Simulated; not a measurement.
The structure in question:

```
CELL_PARAMETERS angstrom
2.82080 0.00000 0.00000
-1.41040 2.44288 0.00000
0.00000 0.00000 4.24030
ATOMIC_POSITIONS crystal
Co 0.00000 0.00000 0.00000
O 0.33333 0.66667 0.20000
O 0.66667 0.33333 0.80000
```

> What does this file describe?

The solid is CoO2. It belongs to space group P-3m1 (No. 164) and has a primitive hexagonal lattice. The arrangement is known as cadmium iodide (CdI₂, 1T) type. Cell content 1 Co, 2 O; Z = 1. The coordination shell of Co holds six O in a distorted octahedral arrangement at 1.84 Å. O is surrounded by three Co in a trigonal pyramidal arrangement at 1.84 Å. The contacts within bonding distance build CoO2 layers parallel to (001).

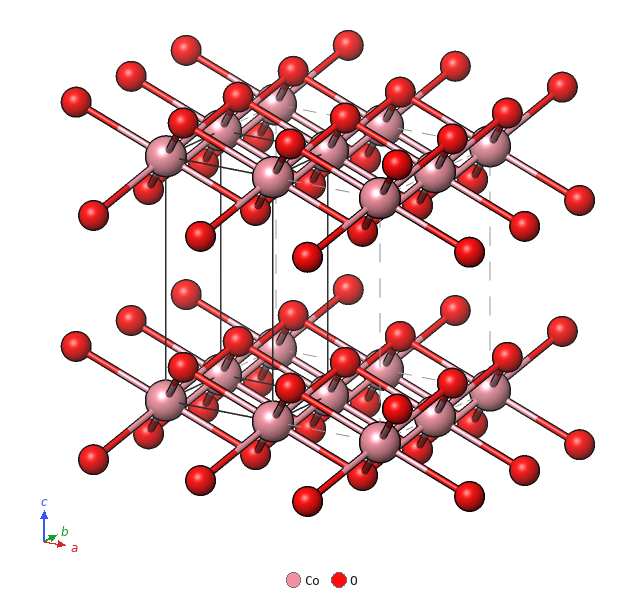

We look at a ball-and-stick model of the crystal slightly off an axis. A block of 2×2×1 cells is shown, with one conventional unit cell in solid outline. Some neighbours outside the box are added. Colours: cobalt pink, oxygen red.

The initial geometry was a structure as deposited in the Crystallography Open Database. Earlier steps of the study may have refined or changed the cell and positions. It was run through an electronic-structure code as a DFT input.

At this level of theory the cell isn't at rest (compressed, at 9 GPa and forces up to 1.1 eV/Å), so its distances can differ from those at equilibrium, the more so the softer the solid.

The PBE single point behind this (3 atoms in its input) needed 8.6 s (wall time) on one thread (processor not recorded). Command: `dft run input.yaml --threads 1 --pin off --max-ram 1331MiB --backend cpu --events-out ev --progress --plain --runs-dir out`. The program was a development build.
